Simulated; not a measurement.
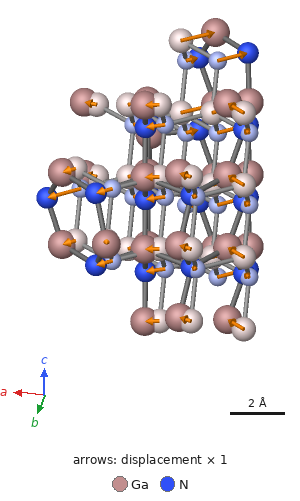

A relaxation of a wire of composition GaN. The starting structure is drawn faded, the final one solid; orange arrows show the displacements, at their true length.

The picture is a ball-and-stick view of the atoms within 5.8 Å of the atom that moves most (axes of the 3 repeat of the cell, with the vacuum cut short (origin shifted)), seen from a free direction.

Case: wire along [1 1 0], 22 atoms a period.

These are results of DFT PBEsol, scalar-relativistic, plane waves, PAW, not measurements. Settings: plane-wave cutoff 420 eV; k-point mesh 1 × 1 × 10; occupations gaussian; smearing width 0.05 eV; collinear spin; cell relaxed at fixed a, b, alpha, beta, gamma; force threshold 0.02 eV/Å; at most 45 steps.

What happened in the run?

Answer. The largest move relative to the centre of the atoms is that of a Ga atom, 1.54 Å. By element the largest moves are Ga 1.54 Å, N 1.40 Å. The cell doesn't change. Among the contacts that change: Ga–N 1.948 → 4.218 Å, Ga–N 1.948 → 4.096 Å, Ga–N 3.730 → 2.258 Å, Ga–N 1.948 → 2.768 Å. New near contacts form, among them: Ga–N (3.73 → 2.26 Å). Near contacts open, among them: Ga–N (1.95 → 2.73 Å), Ga–N (1.95 → 2.77 Å), Ga–N (1.95 → 4.10 Å), Ga–N (1.95 → 4.22 Å). Among the angles between lasting bonds that change: N–Ga–N 109.5° → 123.7°, Ga–N–Ga 109.5° → 96.0°, Ga–N–Ga 109.5° → 122.1°. The energy falls by 4.868 eV per cell of the calculation in 19 accepted moves (20 points after the start). Largest force component: 3.4 eV/Å at the start, 0.015 eV/Å at the end. The forces were under the threshold at step 16 (counted from 0), but the run went on from there. At 1 point the geometry stayed and the basis and grid were re-selected for the new cell (energy shift of less than 0.05 meV per cell of the calculation at most each time). The program noted that the starting moments weren't kept.

Time and hardware: the PBEsol cell relaxation behind this (22 atoms in its input) needed 27 min of wall time on 4 threads of Intel Xeon Platinum 8488C (Sapphire Rapids), with a peak memory of 3.4 GiB. Launch command: `dft run input.yaml --threads 4 --pin off --max-ram 11264MiB --backend cpu --events-out ev --progress --plain --runs-dir out`. The host was shared, and the program was a development build.
